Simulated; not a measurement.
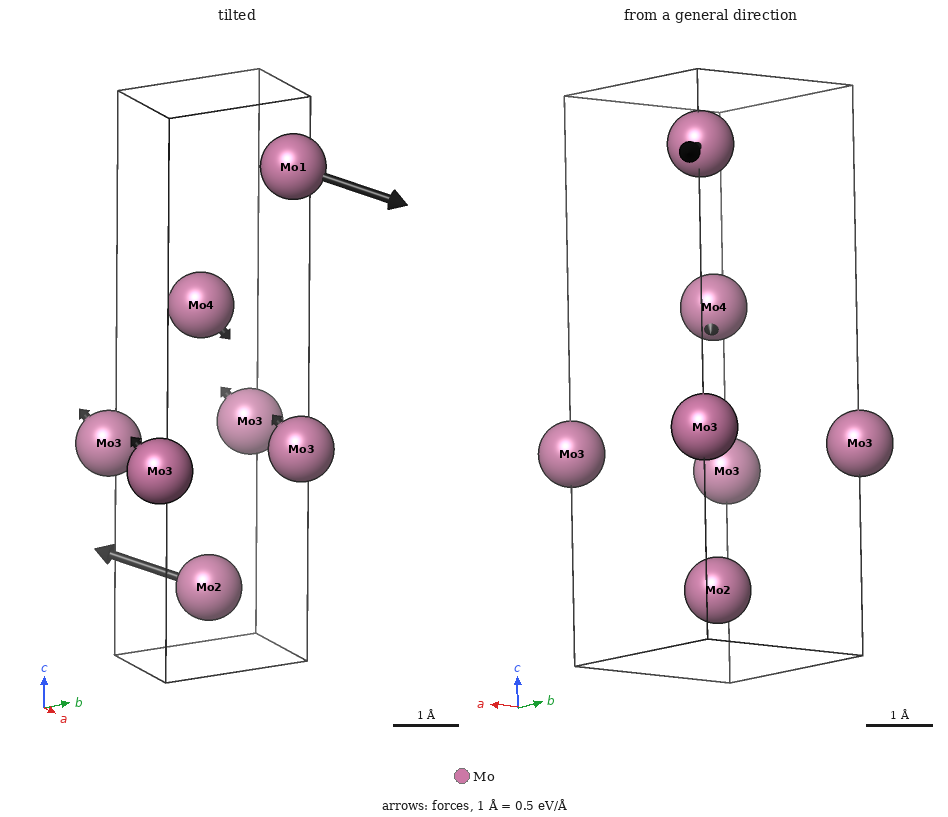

View slightly off an axis and from a general direction, drawn as a spheres-only model. One simulation cell is outlined, and atoms on its boundary appear in each equivalent place. The arrows are the computed forces on the atoms.

System: Mo. Electronic-structure method: unnamed code, DFT PBE, scalar-relativistic, plane waves, PAW. Parameters: a cutoff energy of 420 eV, k-points on an 18×18×6 grid, Gaussian smearing of 0.15 eV, no spin polarisation.

**Is the structure at rest?**

No. The atoms still feel forces of up to about 0.73 eV/Å, far above a usual threshold of 0.01 to 0.03 eV/Å.

**Name the atom under the greatest force.**

Mo1 and Mo2, about 0.73 eV/Å.

Its origin is a structure as deposited in the Crystallography Open Database. The cell was then strained or its atoms displaced on purpose. It went into a calculation with the program.

Cost: the PBE single point behind this (4 atoms in its input) took 27 s (wall time) on 2 threads of Intel Xeon 6975P-C (Granite Rapids), with a peak memory of 1 GiB. The host was shared with other jobs. The program was a development build.
